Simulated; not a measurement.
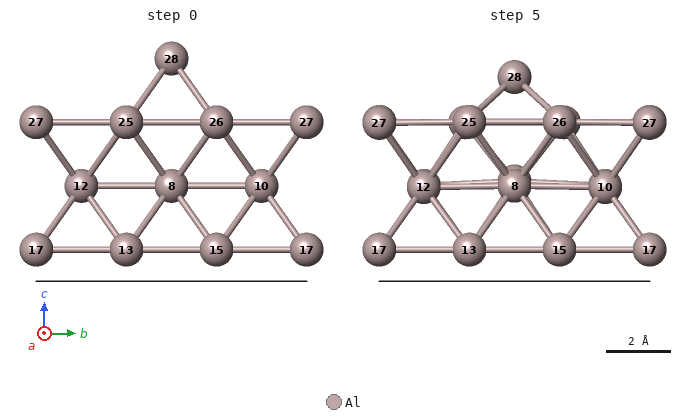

The structure of a slab of composition Al (cut from the Fm-3m phase) before (left) and after (right) a constrained relaxation, at one scale.

Style: ball-and-stick. Shown: the cell of the calculation, outlined in the plane, without the vacuum (origin shifted), along the a axis.

Case: island of 1 atoms. 9 atoms are held fixed.

Level of theory: DFT PBEsol, scalar-relativistic, plane waves, PAW. (plane-wave cutoff 420 eV; k-point mesh 4 × 4 × 1; occupations gaussian; smearing width 0.1 eV; no spin polarisation; dipole correction; atoms relaxed in a fixed cell; force threshold 0.02 eV/Å; at most 45 steps)

Describe what moved and what it gained.

Answer. An Al atom moves most: 0.58 Å along the normal (−c). The lattice vectors keep their values. Near-neighbour distances that change, for instance: Al–Al 2.839 → 3.104 Å, Al–Al 2.839 → 2.619 Å, Al–Al 2.839 → 2.710 Å, Al–Al 2.839 → 2.943 Å. Among the angles between lasting bonds that change: Al–Al–Al 90.0° → 113.9°, Al–Al–Al 60.0° → 72.7°. The energy falls by 0.248 eV per cell of the calculation in 4 accepted moves (5 points after the start). Largest force component left free by the constraints: 0.46 eV/Å at the start, 0.016 eV/Å at the end. The line search rejected the trial step at point 4 of the run, counted from 0.

Timing: the PBEsol relaxation behind this (28 atoms in its input) needed 65 s of wall time on 4 threads of Intel Xeon Platinum 8488C (Sapphire Rapids), with a peak memory of 2.1 GiB. Command: `dft run input.yaml --threads 4 --pin off --max-ram 12288MiB --backend cpu --events-out ev --progress --plain --runs-dir out`. The host was shared, so the time is rough. The program was a development build.
